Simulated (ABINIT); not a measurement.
# Rh (P6_3/mmc) in ABINIT: reference runs

How does Rh come out in PBE? The cell is run as given and disturbed.

Everything below comes from runs of ABINIT 10.8.3 (patched build). Logs are shortened: lines on timing, memory, paths and dates and some standing lists are left out, and cuts for length are marked. The log counts tension as positive stress, the text compression.

**1. The crystal as given**

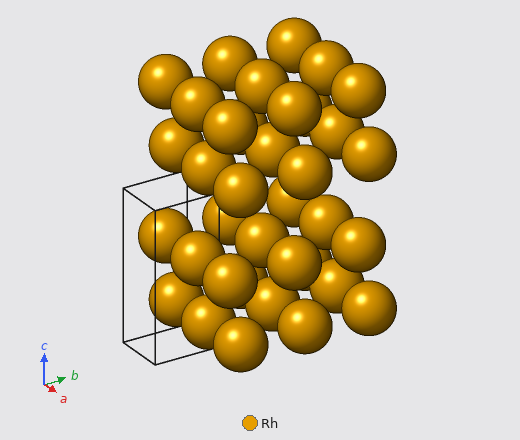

The structure, seen slightly off an axis (rhodium amber).

This isn't the form of Rh at room conditions, which is fcc.

**2. Single point, PBE**

Contents of run.abi:

```
# Pseudopotentials
pp_dirpath "./"
pseudos "Rh.GGA_PBE-JTH.xml"

# Structure
acell 5.1608024419 5.1608024419 8.3686313559
rprim
     1.0000000000     0.0000000000     0.0000000000
    -0.5000000000     0.8660254038     0.0000000000
     0.0000000000     0.0000000000     1.0000000000
ntypat 1
znucl 45
natom 2
typat 1 1
xred
     0.3333333333     0.6666666667     0.2500000000
     0.6666666667     0.3333333333     0.7500000000

# Plane-wave basis
ecut 16.0
pawecutdg 32.0
pawxcdev 0

# k points
kptopt 1
ngkpt 11 11 6
nshiftk 1
shiftk 0.0 0.0 0.0

# Exchange and correlation
ixc 11

# Bands and occupations
nband 21
occopt 3
tsmear 0.05 eV

# SCF cycle
nstep 100
tolvrs 1.0e-9

# Output
iomode 3
prtwf 0
prtden 0
prteig 0
prtebands 0
enunit 2
```

Potentials or basis: JTH PAW PBE v2.0.

Launch:

```
$ abinit run.abi > log 2>&1
```

run.abo:

```text
.Version 10.8.3 of ABINIT
 Symmetries : space group P6_3/m m c (#194); Bravais hP (primitive hexag.)
================================================================================
 Values of the parameters that define the memory need of the present run
     intxc =       0    ionmov =       0      iscf =      17    lmnmax =      18
     lnmax =       6     mgfft =      32  mpssoang =       3    mqgrid =    3001
     natom =       2  nloc_mem =       2    nspden =       1   nspinor =       1
    nsppol =       1      nsym =      24    n1xccc =       1    ntypat =       1
    occopt =       3   xclevel =       2
       mpw =         609          nfft =       12800          nkpt =          64
 PAW method is used; the additional fine FFT grid is defined by:
   mgfftf=        45    nfftf =     40500
================================================================================
================================================================================

--------------------------------------------------------------------------------
------------- Echo of variables that govern the present computation ------------
--------------------------------------------------------------------------------
 -outvars: echo values of preprocessed input variables --------
            acell      5.1608024419E+00  5.1608024419E+00  8.3686313559E+00 Bohr
              amu      1.02905500E+02
             ecut      1.60000000E+01 Hartree
           enunit           2
                       outvar_i_n : Printing only first  50 k-points.
              ixc          11
                       outvar_i_n : Printing only first  50 k-points.
         kptrlatt       11    0    0      0   11    0      0    0    6
          kptrlen      5.02117881E+01
            natom           2
            nband          21
            ngfft          20      20      32
          ngfftdg          30      30      45
             nkpt          64
            nstep         100
             nsym          24
           ntypat           1
                       prtocc : prtvol=0, do not print more k-points.
           occopt           3
        pawecutdg      3.20000000E+01 Hartree
         pawxcdev           0
           prtden           0
        prtebands           0
           prteig           0
            prtwf           0
            rprim      1.0000000000E+00  0.0000000000E+00  0.0000000000E+00
                      -5.0000000000E-01  8.6602540380E-01  0.0000000000E+00
                       0.0000000000E+00  0.0000000000E+00  1.0000000000E+00
          spgroup         194
           tolvrs      1.00000000E-09
           tsmear      1.83746611E-03 Hartree
            typat      1  1
           useylm           1
                       outvars : Printing only first  50 k-points.
           xangst      3.7936970956E-17  1.5767314841E+00  1.1071222492E+00
                       1.3654895202E+00  7.8836574207E-01  3.3213667477E+00
            xcart      7.1690485154E-17  2.9795906791E+00  2.0921578390E+00
                       2.5804012209E+00  1.4897953396E+00  6.2764735169E+00
             xred      3.3333333333E-01  6.6666666667E-01  2.5000000000E-01
                       6.6666666667E-01  3.3333333333E-01  7.5000000000E-01
            znucl       45.00000

================================================================================

 chkinp: Checking input parameters for consistency.

================================================================================
== DATASET  1 ==================================================================

--- !DatasetInfo
iteration_state: {dtset: 1, }
dimensions: {natom: 2, nkpt: 64, mband: 21, nsppol: 1, nspinor: 1, nspden: 1, mpw: 609, }
cutoff_energies: {ecut:  16.0, pawecutdg:  32.0, }
electrons: {nelect:   3.40000000E+01, charge:   0.00000000E+00, occopt:   3.00000000E+00, tsmear:   1.83746611E-03, }
meta: {optdriver: 0, ionmov: 0, optcell: 0, iscf: 17, paral_kgb: 0, }
...

 Exchange-correlation functional for the present dataset will be:
  GGA: Perdew-Burke-Ernzerhof functional - ixc=11
  J.P.Perdew, K.Burke, M.Ernzerhof, PRL 77, 3865 (1996)

 Real(R)+Recip(G) space primitive vectors, cartesian coordinates (Bohr,Bohr^-1):
 R(1)=  5.1608024  0.0000000  0.0000000  G(1)=  0.1937683  0.1118722  0.0000000
 R(2)= -2.5804012  4.4693860  0.0000000  G(2)=  0.0000000  0.2237444  0.0000000
 R(3)=  0.0000000  0.0000000  8.3686314  G(3)=  0.0000000  0.0000000  0.1194939
 Unit cell volume ucvol=  1.9302766E+02 bohr^3
 Angles (23,13,12)=  9.00000000E+01  9.00000000E+01  1.20000000E+02 degrees

 Coarse grid specifications (used for wave-functions):

 getcut: wavevector=  0.0000  0.0000  0.0000  ngfft=  20  20  32
         ecut(hartree)=     16.000   => boxcut(ratio)=   2.12359

 Fine grid specifications (used for densities):

 getcut: wavevector=  0.0000  0.0000  0.0000  ngfft=  30  30  45
[... 48 lines left out ...]
- [  0.0000000,   0.0000000,   8.3686314, ]
lattice_lengths: [   5.16080,    5.16080,    8.36863, ]
lattice_angles: [ 90.000,  90.000, 120.000, ] # degrees, (23, 13, 12)
lattice_volume:   1.9302766E+02
convergence: {deltae:  4.948E-10, res2:  4.375E-10, residm:  2.186E-04, diffor: null, }
etotal    :  -2.22836732E+02
entropy   :   0.00000000E+00
fermie    :   5.73286211E-01
cartesian_stress_tensor: # hartree/bohr^3
- [  1.16313619E-04,   0.00000000E+00,   0.00000000E+00, ]
- [  0.00000000E+00,   1.16313618E-04,   0.00000000E+00, ]
- [  0.00000000E+00,   0.00000000E+00,   1.58417561E-04, ]
pressure_GPa:  -3.8350E+00
xred      :
- [  3.3333E-01,   6.6667E-01,   2.5000E-01, Rh]
- [  6.6667E-01,   3.3333E-01,   7.5000E-01, Rh]
cartesian_forces: # hartree/bohr
- [  2.60874666E-28,   3.91601752E-28,   2.69907280E-22, ]
- [ -2.60874666E-28,  -3.91601752E-28,  -2.69907280E-22, ]
force_length_stats: {min:   2.69907280E-22, max:   2.69907280E-22, mean:   2.69907280E-22, }
...

 Integrated electronic density in atomic spheres:
 ------------------------------------------------
 Atom  Sphere_radius  Integrated_density
    1        2.21251         14.84383189
    2        2.21251         14.84383189

================================================================================

 ----iterations are completed or convergence reached----

 Mean square residual over all n,k,spin=   56.242E-08; max=  21.858E-05
 reduced coordinates (array xred) for    2 atoms
       0.333333333333      0.666666666667      0.250000000000
       0.666666666667      0.333333333333      0.750000000000
 rms dE/dt=  1.3041E-21; max dE/dt=  2.2588E-21; dE/dt below (all hartree)
    1      -0.000000000000     -0.000000000000     -0.000000000000
    2       0.000000000000      0.000000000000      0.000000000000

 cartesian coordinates (angstrom) at end:
    1      0.00000000000000     1.57673148413908     1.10712224924655
    2      1.36548952018665     0.78836574206954     3.32136674773966

 cartesian forces (hartree/bohr) at end:
    1      0.00000000000000     0.00000000000000     0.00000000000000
    2     -0.00000000000000    -0.00000000000000    -0.00000000000000
 frms,max,avg= 1.5583104E-22 2.6990728E-22   0.000E+00  0.000E+00  0.000E+00 h/b

 cartesian forces (eV/Angstrom) at end:
    1      0.00000000000000     0.00000000000000     0.00000000000000
    2     -0.00000000000000    -0.00000000000000    -0.00000000000000
 frms,max,avg= 8.0131543E-21 1.3879190E-20   0.000E+00  0.000E+00  0.000E+00 e/A
 length scales=  5.160802441900  5.160802441900  8.368631355900 bohr
              =  2.730979040373  2.730979040373  4.428488996986 angstroms
 Fermi (or HOMO) energy (hartree) =   0.57329   Average Vxc (hartree)=  -0.48187
 Eigenvalues (hartree) for nkpt=  64  k points:
 kpt#   1, nband= 21, wtk=  0.00138, kpt=  0.0000  0.0000  0.0000 (reduced coord)
  -2.32419   -2.32060   -1.15480   -1.13387   -1.13387   -1.13090   -1.13045   -1.13045
   0.28764    0.35710    0.46537    0.46859    0.46859    0.48649    0.48649    0.50803
   0.50803    0.57841    0.57841    0.60041    0.87518
      occupation numbers for kpt#   1
   2.00000    2.00000    2.00000    2.00000    2.00000    2.00000    2.00000    2.00000
   2.00000    2.00000    2.00000    2.00000    2.00000    2.00000    2.00000    2.00000
   2.00000    0.11611    0.11611    0.00000    0.00000
 prteigrs : prtvol=0 or 1, do not print more k-points.

 Fermi (or HOMO) energy (eV) =  15.59991   Average Vxc (eV)= -13.11226
 Eigenvalues (   eV  ) for nkpt=  64  k points:
 kpt#   1, nband= 21, wtk=  0.00138, kpt=  0.0000  0.0000  0.0000 (reduced coord)
 -63.24451  -63.14661  -31.42370  -30.85406  -30.85406  -30.77329  -30.76122  -30.76122
   7.82717    9.71728   12.66348   12.75092   12.75092   13.23795   13.23795   13.82409
  13.82409   15.73924   15.73924   16.33800   23.81480
 prteigrs : prtvol=0 or 1, do not print more k-points.

--- !EnergyTerms
iteration_state     : {dtset: 1, }
comment             : Components of total free energy in Hartree
kinetic             :  2.99513537987620E+01
hartree             :  3.87799946576532E+01
xc                  : -1.01837524027469E+01
Ewald energy        : -1.81964235578076E+02
psp_core            :  7.75679503126502E+00
local_psp           : -1.48461386696997E+02
PAW spherical_terms :  4.12855549447425E+01
internal            : -2.22835676245398E+02
'-kT*entropy'       : -1.10480491881274E-03
total_energy        : -2.22836781050317E+02
total_energy_eV     : -6.06369771897127E+03
...

--- !EnergyTermsDC
iteration_state     : {dtset: 1, }
comment             : '"Double-counting" decomposition of free energy'
band_energy         : -1.46643188274449E+01
Ewald energy        : -1.81964235578076E+02
psp_core            :  7.75679503126502E+00
xc_dc               : -3.56712516118160E+01
PAW spherical_terms :  1.70738388772510E+00
internal            : -2.22835627098347E+02
'-kT*entropy'       : -1.10480491881274E-03
total_energy_dc     : -2.22836731903266E+02
total_energy_dc_eV  : -6.06369638161188E+03
...

--- !EnergyTermsWithPAWCore
iteration_state     : {dtset: 1, }
comment             : 'Components of total free energy, including PAW core contributions'
Total energy        : -9.56876204013512E+03
Total energy DC     : -9.56876199098807E+03
Total energy (eV)   : -2.60379279769998E+05
Total energy DC (eV): -2.60379278432638E+05
...

 Cartesian components of stress tensor (hartree/bohr^3)
  sigma(1 1)=  1.16313619E-04  sigma(3 2)=  0.00000000E+00
  sigma(2 2)=  1.16313618E-04  sigma(3 1)=  0.00000000E+00
  sigma(3 3)=  1.58417561E-04  sigma(2 1)=  0.00000000E+00

-Cartesian components of stress tensor (GPa)         [Pressure= -3.8350E+00 GPa]
- sigma(1 1)=  3.42206482E+00  sigma(3 2)=  0.00000000E+00
- sigma(2 2)=  3.42206478E+00  sigma(3 1)=  0.00000000E+00
- sigma(3 3)=  4.66080554E+00  sigma(2 1)=  0.00000000E+00

== END DATASET(S) ==============================================================
================================================================================

 -outvars: echo values of variables after computation  --------
            acell      5.1608024419E+00  5.1608024419E+00  8.3686313559E+00 Bohr
           etotal     -2.2283673190E+02
            fcart      2.6087466566E-28  3.9160175195E-28  2.6990727993E-22
                      -2.6087466566E-28 -3.9160175195E-28 -2.6990727993E-22
            rprim      1.0000000000E+00  0.0000000000E+00  0.0000000000E+00
                      -5.0000000000E-01  8.6602540380E-01  0.0000000000E+00
                       0.0000000000E+00  0.0000000000E+00  1.0000000000E+00
           strten      1.1631361921E-04  1.1631361776E-04  1.5841756053E-04
                       0.0000000000E+00  0.0000000000E+00  0.0000000000E+00
           xangst      3.7936970956E-17  1.5767314841E+00  1.1071222492E+00
                       1.3654895202E+00  7.8836574207E-01  3.3213667477E+00
             xred      3.3333333333E-01  6.6666666667E-01  2.5000000000E-01
                       6.6666666667E-01  3.3333333333E-01  7.5000000000E-01
 Calculation completed.
```

Wall time 26 s (1 thread of Arm Neoverse V1, shared host); peak memory 0.11 GiB.

What came out:

- Free energy: -6063.6964 eV
- Pressure: -3.8 GPa
- Band gap on the k mesh: none (metal or under the smearing width)
- Valence electrons inside the program's atomic spheres: Rh 14.84 (radii [1.1708] Å)

Stress tensor (GPa, compression positive):
```
-3.42  0.00  0.00
 0.00 -3.42  0.00
 0.00  0.00 -4.66
```

(Part 1 of 2 ends here.)
